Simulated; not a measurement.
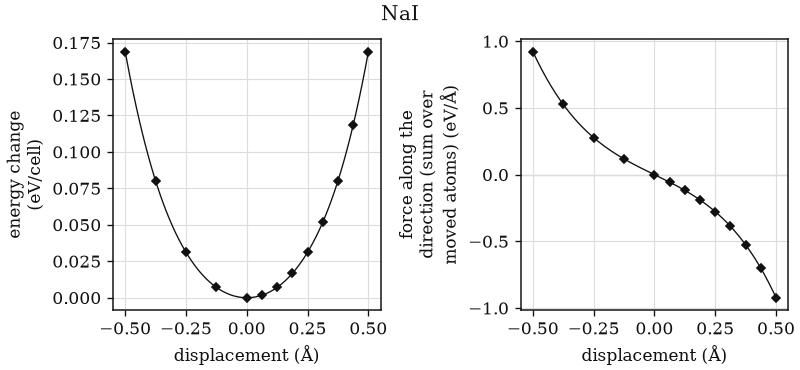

Plotted: energy change and force along the direction (sum over moved atoms) against displacement for NaI, space group Fm-3m (No. 225).

Starting cell:
```yaml
crystal:
  lattice:
    - [0.00000, 3.23640, 3.23640]
    - [3.23640, 0.00000, 3.23640]
    - [3.23640, 3.23640, 0.00000]
  atoms:
    - { symbol: Na, position: [0.00000, 0.00000, 0.00000] }
    - { symbol: I, position: [0.50000, 0.50000, 0.50000] }
```

How it was computed, with an electronic-structure code: all atoms of one element of a crystal moved along a line, all else fixed, by plane-wave density functional theory with PAW datasets, free energies less that of the undisturbed cell; scalar-relativistic. Level: PBE, no spin polarisation.

wave cutoff 420 eV; k mesh 6×6×6; occupations Gaussian; smearing width 0.05 eV; k shift (0, 0, 0) (mesh steps); start as given; moved element I; direction (0, 1, 0) (Cartesian unit vector).

The points at displacement −0.375, −0.125, 0.25 and 0.5 follow from computed ones by symmetry.

Is the starting structure at a minimum along this coordinate?

Yes: the energy rises on both sides of the starting structure, which is therefore a minimum along this path.

What does the force along the direction (sum over moved atoms) do across the range?

It falls from 0.92 eV/Å at displacement −0.5000 Å to −0.92 eV/Å at 0.5000 Å, and changes sign near 0.00 Å.

What does the calculation give for the harmonic force constant k (E = k x²/2 near the start)?

0.888 eV/Å².

Limits of the calculation: reference crystal is not relaxed.

Run times: 9 of the runs behind this (PBE single point; inputs of 2 atoms) needed 3.2 to 4.5 s of wall time each (median 3.5 s), on one thread of Arm Neoverse N1 or Arm Neoverse V1. Launch command of the longest: `dft run input.yaml --threads 1 --pin off --max-ram 2560MiB --backend cpu --events-out ev --progress --plain --runs-dir out`. The hosts were shared with other jobs. The program was a development build.
